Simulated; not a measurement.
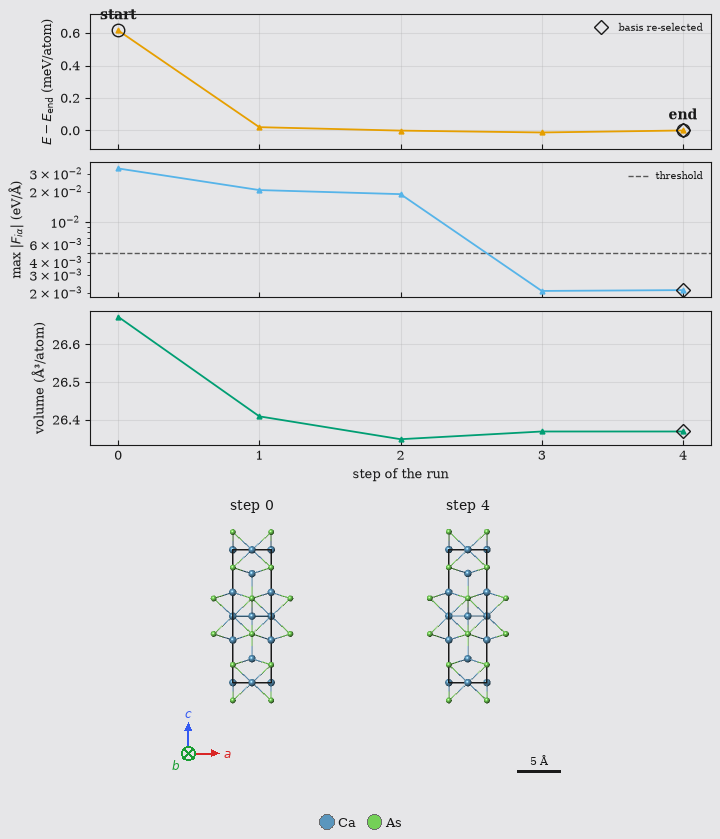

First and last geometry of a relaxation of solid Ca$_{2}$As (set up in I4/mmm), with the history of the run. The picture is a ball-and-stick view of the conventional cell (2 times the calculation's cell), seen along the b axis. Lengths and directions refer to the drawn axes.

The calculation used DFT PBEsol, scalar-relativistic, plane waves, PAW.

Input file:
```yaml
crystal:
  lattice:
    - [-2.2599893874, 2.2599893874, 7.8335208005]
    - [2.2599893874, -2.2599893874, 7.8335208005]
    - [2.2599893874, 2.2599893874, -7.8335208005]
  atoms:
    - { symbol: Ca, position: [0.5, 0.0, 0.5] }
    - { symbol: Ca, position: [0.0, 0.5, 0.5] }
    - { symbol: Ca, position: [0.3200866168, 0.3200866168, 0.0] }
    - { symbol: Ca, position: [0.6799133832, 0.6799133832, 0.0] }
    - { symbol: As, position: [0.1336894764, 0.1336894764, 0.0] }
    - { symbol: As, position: [0.8663105236, 0.8663105236, 0.0] }
basis:
  ecutwfc: 420
kpoints:
  mp_grid: { grid: [12, 12, 12] }
hamiltonian:
  xc: pbesol
scf:
  occupations: { method: gaussian, width: 0.1 }
output:
  forces: true
  stress: true
  eigenvalues: true
relax:
  adjacent_minimum: "off"
  f_tol: 0.005
  max_steps: 80
  cell: { stress_tol: 0.05 }
```

Command:
```bash
dft run input.yaml --threads 1 --pin off --max-ram 2560MiB --backend cpu --events-out ev --progress --plain --runs-dir out
```

What do the curves and the structures tell?

Answer. It converged. The largest moves relative to the cell, 0.008 Å, are those of Ca3 and Ca4. Ca3 goes along +c. By element the largest moves are Ca 0.008 Å, As 0.006 Å. The drawn cell changes as follows: a = b 4.520 → 4.490 Å (−0.7 %), c 15.667 → 15.693 Å (+0.2 %); the volume changes by −1.1 %. Near-neighbour distances that change, for instance: Ca3–As6 3.277 → 3.254 Å, Ca1–Ca2 3.196 → 3.175 Å, Ca3–As5 2.920 → 2.927 Å, Ca1–As5 3.081 → 3.077 Å. The space group stays I4/mmm (No. 139). After 3 accepted moves (4 points after the start) the energy has fallen by 0.6 meV per atom. Largest force component: 0.034 eV/Å at the start, 0.0021 eV/Å at the end. Pressure: −0.37 GPa at the start and 0.00 GPa at the end. The SCF was repeated once at an unchanged geometry on a basis and grid sized afresh for the cell, which shifted the energy by less than 0.05 meV per atom at most.

```csv
step,"E − E(0), meV/atom","largest force component, eV/Å","pressure, GPa","volume, Å³/atom",note
0,0.00,0.0339,-0.37,26.673,
1,-0.60,0.0207,-0.04,26.409,
2,-0.62,0.0189,0.03,26.348,
3,-0.63,0.0021,0.00,26.369,
4,-0.62,0.0021,0.00,26.369,"same geometry, new basis"
```

A run of the PBEsol cell relaxation behind this (6 atoms in its input) needed 3.9 min (wall time) on one thread of AMD EPYC 7R32 (Zen 2), with a peak memory of 0.99 GiB. The host was shared with other jobs. The program was a development build.
